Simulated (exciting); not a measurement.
# Energy of YN along an even scaling of the cell

System: YN (Fm-3m, 2 atoms in the cell).
Method: Kohn-Sham DFT of a periodic cell, PBE, all-electron LAPW+lo, shipped species files, no spin polarisation (exciting sodium).

The 7 runs differ only in the geometry, by an even scaling of the cell at fixed fractional positions. The structure derives from an entry of the Crystallography Open Database.

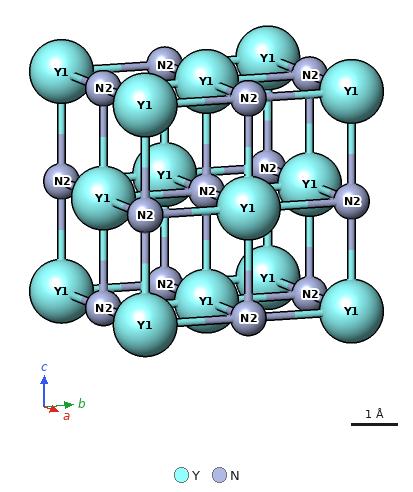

Figure 1. The structure of run 4 (ball-and-stick view of the cell 4 times as large as that of the calculation, set on its symmetry axes, seen slightly off an axis; atoms are numbered from 1 in the order of the input).

## Input of run 4
```
<input>
  <title>YN</title>
  <structure speciespath="./" tshift="false">
    <crystal scale="1">
      <basevect>0.000000000000 4.608097154900 4.608097154900</basevect>
      <basevect>4.608097154900 0.000000000000 4.608097154900</basevect>
      <basevect>4.608097154900 4.608097154900 0.000000000000</basevect>
    </crystal>
    <species speciesfile="Y.xml" rmt="2.3">
      <atom coord="0.000000000000 0.000000000000 0.000000000000"/>
    </species>
    <species speciesfile="N.xml" rmt="1.45">
      <atom coord="0.500000000000 0.500000000000 0.500000000000"/>
    </species>
  </structure>
  <groundstate do="fromscratch" ngridk="9 9 9" rgkmax="7.5" gmaxvr="14" lmaxapw="10" lmaxmat="10" lmaxvr="8" xctype="GGA_PBE" stype="Fermi Dirac" swidth="0.00183747" nempty="14" ValenceRelativity="iora*" epsengy="1e-05" epspot="1e-05" maxscl="60" tforce="true" outputlevel="normal"/>
</input>
```

Command:
```bash
OMP_NUM_THREADS=1 exciting_smp
```

Run 6 has the same physical settings and fractional positions; its lattice vectors (Å) are:
```
   0.000000    2.470589    2.470589
   2.470589    0.000000    2.470589
   2.470589    2.470589    0.000000
```

## Results, with one run withheld

```csv
run,volume per atom (Å³),"free energy per atom, from the lowest run given (meV)",gap on the mesh (eV)
1,13.630,50.34,0.13
2,13.920,26.98,0.17
3,14.210,11.35,0.21
4,14.500,2.58,0.24
5,14.790,0.00,0.27
6,15.080,?,?
7,15.370,11.28,0.33
```

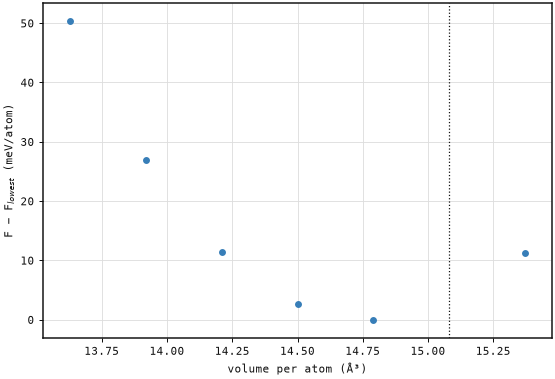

Figure 2. Free energy per atom of the runs given; the dotted line marks run 6.

Estimate the energy of run 6 from the others.

A cubic polynomial in V^(−2/3) (the Birch–Murnaghan form), fitted to the 6 runs given, misses them by at most 0.03 meV per atom. With x = V^(−2/3) − 0.16907 Å⁻², it reads F = 5.2678 + 3554.3 x + 6.0147e+05 x² + 3.1801e+05 x³ (meV per atom). At run 6 it gives 3.11 meV per atom, and the run itself gives 3.11. The fit has its minimum at 14.771 Å³ per atom, where V d²F/dV² gives 159 GPa: the bulk modulus at this level, since symmetry fixes the shape and the positions. The gap on the mesh goes, without turning, from 0.13 eV in run 1 to 0.33 eV in run 7; run 6 has 0.30 eV. These are gaps of this functional on this mesh, which can miss the band edges; they aren't the measured gap.

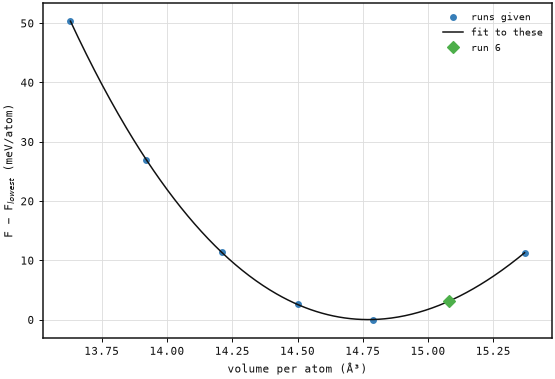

Figure 3. The fit and the withheld run.

## Some lines of the output (run 6)
```
[...]
 Absolute change in total energy   (target) :  0.309030E-04  ( 0.100000E-04)
 Total energy                               :     -3440.60164807
 DOS at Fermi energy (states/Ha/cell)       :         0.56233170
 Absolute change in total energy   (target) :  0.176644E-04  ( 0.100000E-04)
 Total energy                               :     -3440.60165334
 DOS at Fermi energy (states/Ha/cell)       :         0.56234082
 Absolute change in total energy   (target) :  0.527310E-05  ( 0.100000E-04)
 Total energy                               :     -3440.60165244
 Fermi energy                               :         0.33247230
 DOS at Fermi energy (states/Ha/cell)       :         0.56233977
 Absolute change in total energy   (target) :  0.903962E-06  ( 0.100000E-04)
 Total energy                               :     -3440.60165231
 Fermi energy                               :         0.33247228
 DOS at Fermi energy (states/Ha/cell)       :         0.56233913
```

Wall-clock times with 2 atoms in the input: PBE single point, 92 s; PBE equation of state (6 runs), 86 s to 2.4 min each. They ran on one thread of Intel Xeon Gold 6455B (Sapphire Rapids). This isn't a like-for-like benchmark. The hosts were shared, so the times are rough.
